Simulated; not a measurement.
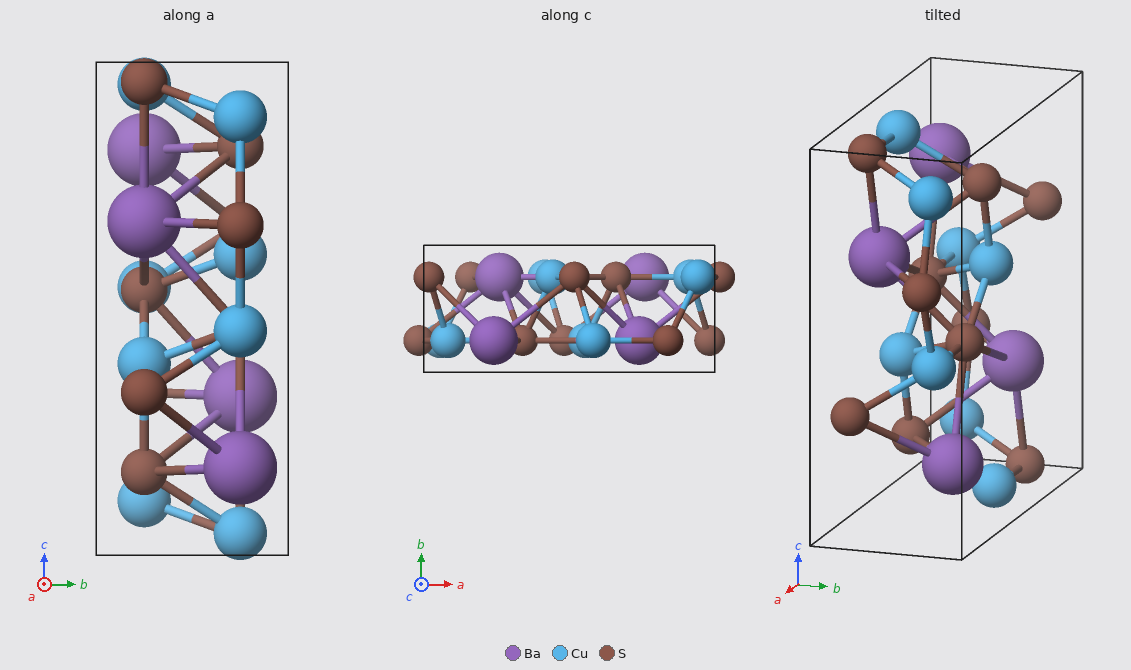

View along the a axis, along the c axis and slightly off an axis, drawn as a ball-and-stick model. The frame is the conventional unit cell; atoms at its boundary are shown with their periodic copies.

Find the formula by counting the atoms in the cell.

Answer. BaCu2S2. The cell holds 4 Ba, 8 Cu, 8 S, counting shared atoms by their share.

To which lattice type does it belong?

Answer. Primitive orthorhombic.

Which of the 230 space groups is it?

Answer. Pnma (No. 62), with Ba on 4c, Cu on 4c, Cu on 4c, S on 4c and S on 4c.

It derives from a structure as deposited in the Crystallography Open Database. Earlier steps of the study may have refined or changed the cell and positions. It was the input of a calculation with the program.

The run behind this (20 atoms in its input) took 1.8 min on one thread of Arm Neoverse V1. The host was shared with other jobs. The program was a development build.
